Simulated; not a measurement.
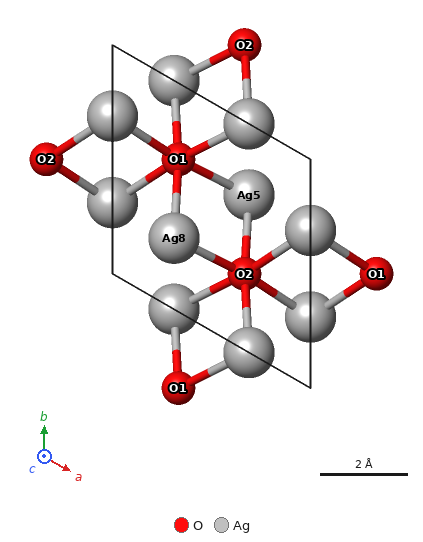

The structure (ball-and-stick view of the cell of the calculation, along the c axis; bonded neighbours outside the cell are drawn too; atoms are numbered from 1 in the order of the input). Near neighbours in the crystal (not all of them lie inside the picture): O has 6 Ag at 2.29 Å; Ag has 2 O at 2.29 Å.

## What a change does: single-point calculation on Ag3O

System: Ag3O (P-31m, 8 atoms in the cell).
Method of the first run: DFT with r2SCAN, PAW plane waves, no spin polarisation.

The structure derives from an entry of the Crystallography Open Database. Text and figures count atoms from 1; the logs count them from 0 in places.

## The input, the first run
```yaml
crystal:
  lattice:
    - [5.31692723, 0.0, 0.0]
    - [-2.65846362, 4.60459096, 0.0]
    - [0.0, 0.0, 4.95000127]
  atoms:
    - { symbol: O, position: [0.3333, 0.6667, 0.5] }
    - { symbol: O, position: [0.6667, 0.3333, 0.5] }
    - { symbol: Ag, position: [0.3108, 0.0, 0.2228] }
    - { symbol: Ag, position: [0.0, 0.3108, 0.2228] }
    - { symbol: Ag, position: [0.6892, 0.6892, 0.2228] }
    - { symbol: Ag, position: [0.0, 0.6892, 0.7772] }
    - { symbol: Ag, position: [0.6892, 0.0, 0.7772] }
    - { symbol: Ag, position: [0.3108, 0.3108, 0.7772] }
  symmetry: { tolerance: 0.0003 }
kpoints:
  mp_grid: { grid: [4, 4, 4], shift: [0, 0, 0] }
magnetization:
  spin_polarized: false
scf:
  occupations: { method: tetrahedron }
hamiltonian:
  pseudopotentials: { kind: paw }
  xc: r2scan
basis:
  ecutwfc: 500
output:
  forces: true
  stress: true
  eigenvalues: true
```

Launched with:
```bash
dft run input.yaml --threads 1 --pin off --max-ram 2560MiB --backend cpu --events-out ev --progress --plain --runs-dir out
```

Hardware: 1 thread of AMD EPYC (Zen 5), 64 GiB of memory available, shared host.

## Output, shortened to warnings, some set-up lines, iterations and results (the first run)
```
Warning: output.forces, output.stress, relax.cell or npt_langevin: where a Kohn–Sham band that disperses or a degenerate level is filled in part under the method tetrahedron, the forces or the stress that this run publishes need not agree with its energy (scf.occupations.method in the input reference, under Limitations); prefer a smearing scheme for the forces or the stress
Warning: the atoms were moved onto the symmetric positions of the space group found under crystal.symmetry.tolerance 3.0e-4 (fractional; no operation is sought that the atoms, as they stand in a round, miss by more than twice it, and no atom is moved by as much as it), and the run uses the moved positions. Before a round's move an operation carried an atom to 5.32e-4 Å from where it should land, …
Basis set: ecut = 500 eV, 3079 PW (Γ), exchange–correlation on 160×160×160 points (64 copies of the dense FFT grid, shifted against one another)
Symmetry: 12 space group operations
k-points: 13 of 64
Initial density: superposition of atomic densities (neutral atoms: chi_scale 0, normalization atom), corrected by the library's trained network
[...]
SCF iter   1: F=—  HF=-46756.660588 eV  |F-HF|=—  |Δ(HF+E_count)|=         —  Δρ=1.39e-2  dr2=2.41e-1  dr2_τ=9.14e-2  ethr=1.77e-3  ⟨swp⟩=5.3  Hψ=3292  notcnv=0
SCF iter   2: F=—  HF=-46756.643760 eV  |F-HF|=—  |Δ(HF+E_count)|=   1.68e-2  Δρ=7.07e-3  dr2=5.05e-2  dr2_τ=6.20e-3  ethr=1.91e-4  ⟨swp⟩=2.2  Hψ=1703  notcnv=0  defer=97
SCF iter   3: F=—  HF=-46756.642333 eV  |F-HF|=—  |Δ(HF+E_count)|=   1.43e-3  Δρ=2.73e-3  dr2=1.12e-2  dr2_τ=6.53e-4  ethr=4.01e-5  ⟨swp⟩=2.0  Hψ=982  notcnv=0  defer=97
SCF iter   4: F=—  HF=-46756.642168 eV  |F-HF|=—  |Δ(HF+E_count)|=   1.65e-4  Δρ=9.63e-4  dr2=1.08e-3  dr2_τ=1.45e-4  ethr=8.92e-6  ⟨swp⟩=2.1  Hψ=1497  notcnv=0  defer=97
SCF iter   5: F=—  HF=-46756.642215 eV  |F-HF|=—  |Δ(HF+E_count)|=   4.65e-5  Δρ=4.57e-4  dr2=2.84e-4  dr2_τ=1.88e-5  ethr=8.54e-7  ⟨swp⟩=2.0  Hψ=1496  notcnv=0  defer=97
SCF iter   6: F=—  HF=-46756.642235 eV  |F-HF|=—  |Δ(HF+E_count)|=   1.99e-5  Δρ=1.40e-4  dr2=2.69e-5  dr2_τ=1.56e-6  ethr=2.25e-7  ⟨swp⟩=2.0  Hψ=1473  notcnv=0  defer=97
SCF iter   7: F=—  HF=-46756.642238 eV  |F-HF|=—  |Δ(HF+E_count)|=   2.71e-6  Δρ=4.31e-5  dr2=3.01e-6  dr2_τ=2.32e-7  ethr=2.13e-8  ⟨swp⟩=2.5  Hψ=1483  notcnv=0  defer=97
SCF iter   8: F=—  HF=-46756.642231 eV  |F-HF|=—  |Δ(HF+E_count)|=   6.42e-6  Δρ=1.44e-5  dr2=2.19e-7  dr2_τ=1.18e-8  ethr=2.39e-9  ⟨swp⟩=2.2  Hψ=1481  notcnv=0  defer=97
SCF iter   9: F=-46756.642231 eV  HF=-46756.642231 eV  |F-HF|=1.56e-8  |Δ(HF+E_count)|=   1.69e-7  Δρ=3.85e-6  dr2=1.31e-8  dr2_τ=1.80e-9  ethr=7.94e-11  ⟨swp⟩=7.0  Hψ=3996  …
SCF 1 converged in 9 iterations: F = -46756.642231 eV  dr2 = 1.31e-8
SCF converged after 9 iterations
Stability not checked: this state was not tested for a lower state beside it, because cold or Methfessel-Paxton smearing, or corrected tetrahedra, fill the levels in a way that the test cannot read (fill_not_monotonic; see scf.lower_state_search)
Free energy (F): -46756.642231 eV
Harris-Foulkes:  -46756.642231 eV  (|F-HF|=1.56e-8)
Internal energy: -46756.640797 eV  (E = F + TS)
E sigma→0 (E₀):  -46756.642231 eV
Entropy (-TS):   -0.001434 eV (-0.179 meV/atom)
Fermi energy:    14.566091 eV
--- Per-component energies (eV) ---
  E_band       = -1653.952650
  E_kinetic    = 3516.990141
  E_local      = -14456.692181  (includes V_loc(G=0)·N_el)
  E_nonlocal   = 591.031435
  E_hartree    = 6496.458864
  E_xc         = -1213.471095
  E_vxc        = -1781.948426  (∫ρ·V_xc dr)
  E_paw        = -23857.617644  (= ΣΔE_a)
  E_vpaw       = -2642.357178  (= ΣTr[D̂ρ^β])
  E_aug_tail   = 0.002251  (compensation charges beyond the density's cutoff)
  E_vtau       = 126.102461  (kinetic-family band-sum trace: ∫τ·v_τ [+ j·A + Jᵃ·Aᵃ] dr)
  E_ewald      = -17830.222821
  E_core_change = -3.119746  (= ΣΔE_core)
  E_smearing   = -0.001434  (= −TS)
  E_closure    = -0.000000  (closes the sum)
  Σ components = -46756.642231   (vs F -46756.642231, Δ=0.00e0)
--- Forces (eV/Å), atoms counted from 1 ---
  atom   1  O     -0.00000000     0.00000000     0.00000000
  atom   2  O      0.00000000    -0.00000000     0.00000000
  atom   3  Ag    -0.07570111    -0.00000000    -0.12427809
  atom   4  Ag     0.03785055    -0.06555908    -0.12427809
  atom   5  Ag     0.03785055     0.06555908    -0.12427809
  atom   6  Ag    -0.03785055     0.06555908     0.12427809
  atom   7  Ag     0.07570111     0.00000000     0.12427809
  atom   8  Ag    -0.03785055    -0.06555908     0.12427809
  max |Σ_I F_I| component: 1.39e-17 eV/Å
--- Stress (GPa, compression-positive) ---
        0.949964       0.000000       0.000000
        0.000000       0.949964       0.000000
        0.000000       0.000000       0.878750
  P = ⅓ Tr σ = 0.9262 GPa (9.262 kbar)
```

For the second run the input was changed thus:
```diff
-  xc: r2scan
+  xc: revpbe
```

What does this change do to the results?

The total energies belong to different methods, so their difference says nothing on which is more stable or more accurate. The pressure goes from 0.93 to 7.89 GPa. The largest force goes from 0.146 to 0.166 eV/Å. The functional changes from r2SCAN to revPBE. The SCF takes 8 iterations against 9. On the same kind of shared host the second run took about 0.52 times as long.

## Output, shortened to warnings, some set-up lines, iterations and results (the second run)
```
Warning: output.forces, output.stress, relax.cell or npt_langevin: where a Kohn–Sham band that disperses or a degenerate level is filled in part under the method tetrahedron, the forces or the stress that this run publishes need not agree with its energy (scf.occupations.method in the input reference, under Limitations); prefer a smearing scheme for the forces or the stress
Warning: the atoms were moved onto the symmetric positions of the space group found under crystal.symmetry.tolerance 3.0e-4 (fractional; no operation is sought that the atoms, as they stand in a round, miss by more than twice it, and no atom is moved by as much as it), and the run uses the moved positions. Before a round's move an operation carried an atom to 5.32e-4 Å from where it should land, …
Basis set: ecut = 500 eV, 3079 PW (Γ), exchange–correlation on 80×80×80 points (8 copies of the dense FFT grid, shifted against one another)
Symmetry: 12 space group operations
k-points: 13 of 64
Initial density: superposition of atomic densities (neutral atoms: chi_scale 0, normalization atom), corrected by the library's trained network
[...]
SCF iter   1: F=—  HF=-46710.093040 eV  |F-HF|=—  |Δ(HF+E_count)|=         —  Δρ=5.74e-3  dr2=5.15e-2  ethr=1.77e-3  ⟨swp⟩=5.2  Hψ=3284  notcnv=0
SCF iter   2: F=—  HF=-46710.087043 eV  |F-HF|=—  |Δ(HF+E_count)|=   6.00e-3  Δρ=2.68e-3  dr2=1.54e-2  ethr=4.09e-5  ⟨swp⟩=3.0  Hψ=1690  notcnv=0  defer=95
SCF iter   3: F=—  HF=-46710.084305 eV  |F-HF|=—  |Δ(HF+E_count)|=   2.74e-3  Δρ=1.20e-3  dr2=4.46e-3  ethr=1.22e-5  ⟨swp⟩=2.1  Hψ=1453  notcnv=0  defer=95
SCF iter   4: F=—  HF=-46710.083480 eV  |F-HF|=—  |Δ(HF+E_count)|=   8.25e-4  Δρ=8.04e-4  dr2=7.07e-4  ethr=3.54e-6  ⟨swp⟩=2.2  Hψ=1417  notcnv=0  defer=95
SCF iter   5: F=—  HF=-46710.083496 eV  |F-HF|=—  |Δ(HF+E_count)|=   1.56e-5  Δρ=2.77e-4  dr2=1.29e-4  ethr=5.61e-7  ⟨swp⟩=2.1  Hψ=1501  notcnv=0  defer=95
SCF iter   6: F=—  HF=-46710.083436 eV  |F-HF|=—  |Δ(HF+E_count)|=   6.03e-5  Δρ=7.74e-5  dr2=9.26e-6  ethr=1.03e-7  ⟨swp⟩=2.0  Hψ=1471  notcnv=0  defer=95
SCF iter   7: F=—  HF=-46710.083447 eV  |F-HF|=—  |Δ(HF+E_count)|=   1.14e-5  Δρ=1.90e-5  dr2=4.38e-7  ethr=7.35e-9  ⟨swp⟩=2.3  Hψ=1478  notcnv=0  defer=95
SCF iter   8: F=-46710.083445 eV  HF=-46710.083445 eV  |F-HF|=1.19e-8  |Δ(HF+E_count)|=   1.69e-6  Δρ=6.24e-6  dr2=4.88e-8  ethr=7.94e-11  ⟨swp⟩=6.6  Hψ=3929  notcnv=0
SCF 1 converged in 8 iterations: F = -46710.083445 eV  dr2 = 4.88e-8
SCF converged after 8 iterations
Stability not checked: this state was not tested for a lower state beside it, because cold or Methfessel-Paxton smearing, or corrected tetrahedra, fill the levels in a way that the test cannot read (fill_not_monotonic; see scf.lower_state_search)
Free energy (F): -46710.083445 eV
Harris-Foulkes:  -46710.083445 eV  (|F-HF|=1.19e-8)
Internal energy: -46710.079828 eV  (E = F + TS)
E sigma→0 (E₀):  -46710.083445 eV
Entropy (-TS):   -0.003617 eV (-0.452 meV/atom)
Fermi energy:    14.838875 eV
--- Per-component energies (eV) ---
  E_band       = -1512.567739
  E_kinetic    = 3512.628301
  E_local      = -14428.078330  (includes V_loc(G=0)·N_el)
  E_nonlocal   = 578.124752
  E_hartree    = 6480.204446
  E_xc         = -1255.236670
  E_vxc        = -1593.401692  (∫ρ·V_xc dr)
  E_paw        = -23766.994086  (= ΣΔE_a)
  E_vpaw       = -2542.256541  (= ΣTr[D̂ρ^β])
  E_aug_tail   = 0.002284  (compensation charges beyond the density's cutoff)
  E_ewald      = -17830.222821
  E_core_change = -0.507703  (= ΣΔE_core)
  E_smearing   = -0.003617  (= −TS)
  E_closure    = 0.000000  (closes the sum)
  Σ components = -46710.083445   (vs F -46710.083445, Δ=0.00e0)
--- Forces (eV/Å), atoms counted from 1 ---
  atom   1  O     -0.00000000     0.00000000     0.00000000
  atom   2  O      0.00000000    -0.00000000     0.00000000
  atom   3  Ag    -0.05230050    -0.00000000    -0.15706956
  atom   4  Ag     0.02615025    -0.04529357    -0.15706956
  atom   5  Ag     0.02615025     0.04529357    -0.15706956
  atom   6  Ag    -0.02615025     0.04529357     0.15706956
  atom   7  Ag     0.05230050     0.00000000     0.15706956
  atom   8  Ag    -0.02615025    -0.04529357     0.15706956
  max |Σ_I F_I| component: 5.55e-17 eV/Å
--- Stress (GPa, compression-positive) ---
        7.667450      -0.000000       0.000000
       -0.000000       7.667450       0.000000
        0.000000       0.000000       8.347260
  P = ⅓ Tr σ = 7.8941 GPa (78.941 kbar)
```

## The two runs side by side

```tsv
quantity	the first run	the second run
outcome	converged	converged
free energy per atom (eV)	−5844.5803	−5838.7604
pressure (GPa)	0.93	7.89
largest force (eV/Å)	0.146	0.166
SCF iterations	9	8
irreducible k-points	13	13
plane waves at Γ	3079	3079
wall time (shared host)	5.4 s	2.8 s
```

For both runs: Warnings: the structure was made exactly symmetric; forces and stress from tetrahedron occupations may miss the slope of the energy. For the second run: The cell is under a pressure of 7.9 GPa at this level, so it is not at its volume of zero pressure.
